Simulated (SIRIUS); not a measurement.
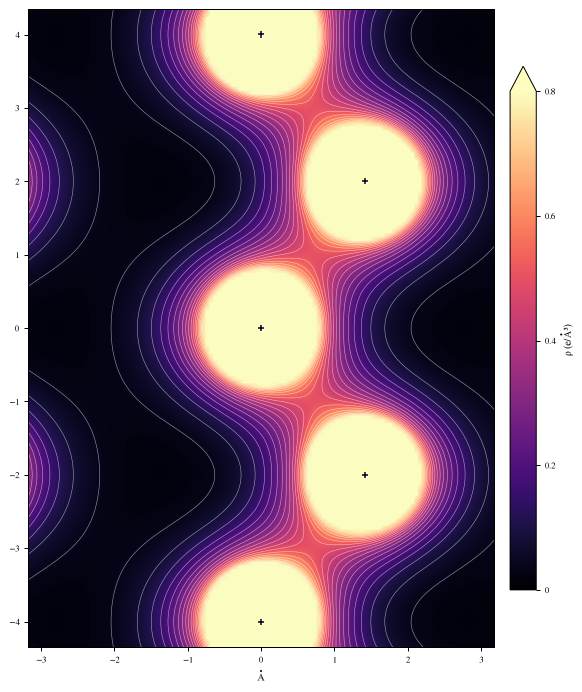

The total electron density on a plane through atoms (crosses mark nuclei in the plane).

Level of theory: Kohn-Sham DFT of a periodic cell, PBEsol, all-electron FP-LAPW in SIRIUS 7.12.0.

Candidates:
A. Ge, a = 5.66 Å, b = 5.66 Å, c = 5.66 Å, α = 90.00°, β = 90.00°, γ = 90.00°. Space group Fd-3m.
B. WS$_{2}$, a = 3.16 Å, b = 3.16 Å, c = 6.43 Å, α = 75.78°, β = 75.78°, γ = 60.00°. Space group P1; not relaxed (largest force 1.7 eV/Å).
C. BN, a = 3.63 Å, b = 3.63 Å, c = 3.63 Å, α = 90.00°, β = 90.00°, γ = 90.00°. Space group F-43m; a cell that goes back to a database of computed crystals (as listed there, or changed since), not necessarily the ambient phase.

Q: Which candidate gave the map?

A: Candidate A: Ge on the (110) plane of the conventional cell, which holds Ge. Ge–Ge (2.45 Å): ρ at the midpoint is about 0.5 e/Å³.

Timing: 3 timed runs behind this (PBEsol single point; inputs of 2 to 3 atoms) needed 43 s to 41 min of wall time each, on one thread of Arm Neoverse V1 or Arm Neoverse V2. The hosts were shared, so the times are rough.
